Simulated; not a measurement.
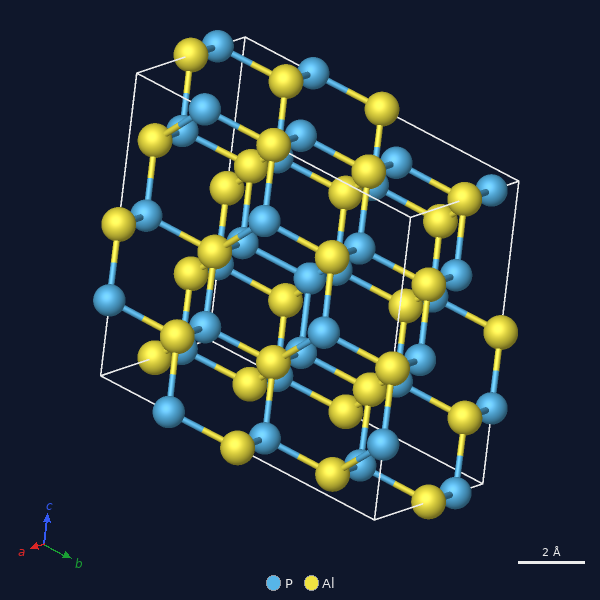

Ball-and-stick drawing of the structure, looking slightly off an axis. The wireframe shows the supercell. The host is AlP, in a cell of 32 sites, and the cell carries a charge of +1.

### What imperfection does the supercell contain?

Phosphorus on an aluminium site (an antisite). It is bonded to four P in a tetrahedral arrangement at about 2.3 Å.

Electronic-structure method: DFT PBE, scalar-relativistic, plane waves, PAW. Parameters: plane waves up to 420 eV, a 2×2×2 mesh of k-points, Gaussian smearing of 0.01 eV, collinear spins.

### Is there a net moment in the defective cell?

Yes, a net moment of 0.5 μB per cell in this solution, though bands are partly filled on the k-mesh, so it needn't be a moment of the defect.

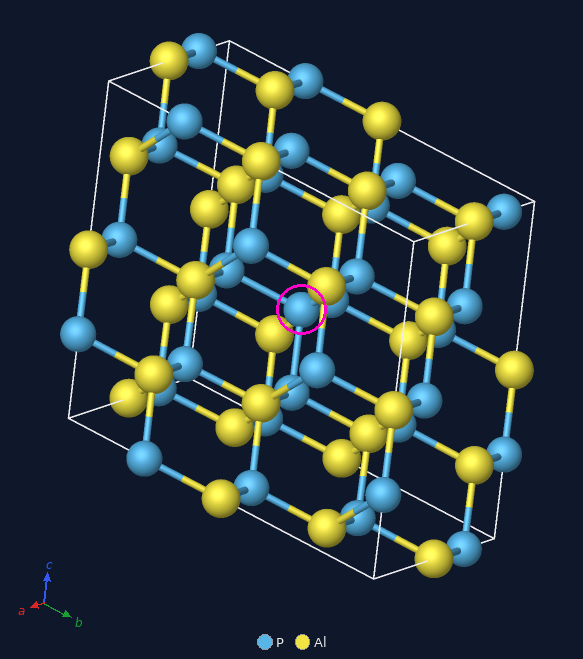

The same cell with a ring at the defect's site.

The atoms were relaxed in the host's cell with DFT PBE, scalar-relativistic, plane waves, PAW.

Time and hardware: the PBE relaxation behind this (32 atoms in its input) took 99 s of wall time on 4 threads of Arm Neoverse N1, with a peak memory of 1.5 GiB. The machine was shared, and the program was a development build.
